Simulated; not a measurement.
Consider Si.

```
Si
1.0
     4.83576    0.00000    0.00000
     0.00000    4.83576    0.00000
     0.00000    0.00000    2.71067
Si
4
Direct
  0.00000 0.00000 0.50000
  0.50000 0.50000 0.00000
  0.50000 0.00000 0.25000
  0.00000 0.50000 0.75000
```

Space group I4₁/amd; a cell that goes back to a database of computed crystals (as listed there, or changed since), not necessarily the ambient phase; computed pressure about −5 GPa in this cell.

These are results of an electronic-structure code, Kohn-Sham DFT of a periodic cell, HSE06, built-in PAW, not measurements.

Q: Predict the valence pseudo-density and electron localisation function between the atoms.

A: Si–Si (2.51 Å): the density is about 0.43 e/Å³ at the midpoint; the ELF peaks at about 0.90 between the atoms.

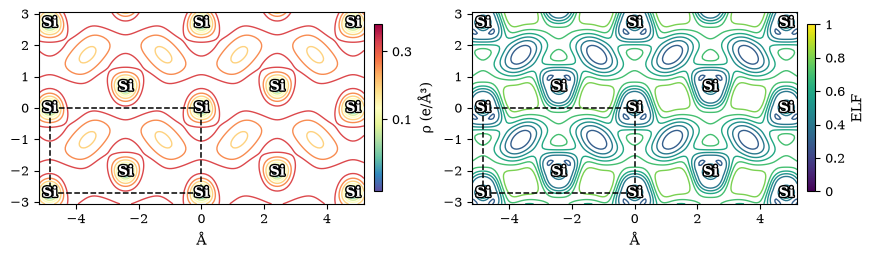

Computed valence pseudo-density and electron localisation function on the (100) plane of the conventional cell, in this order. 

In a PAW calculation such maps are meaningful between the atoms, not at the nuclei.

A run of the HSE06 single point behind this (2 atoms in its input) took 20 s on one NVIDIA H100 GPU, with 2 threads of AMD EPYC 7R13 (Zen 3). The host was shared, and the program was a development build.
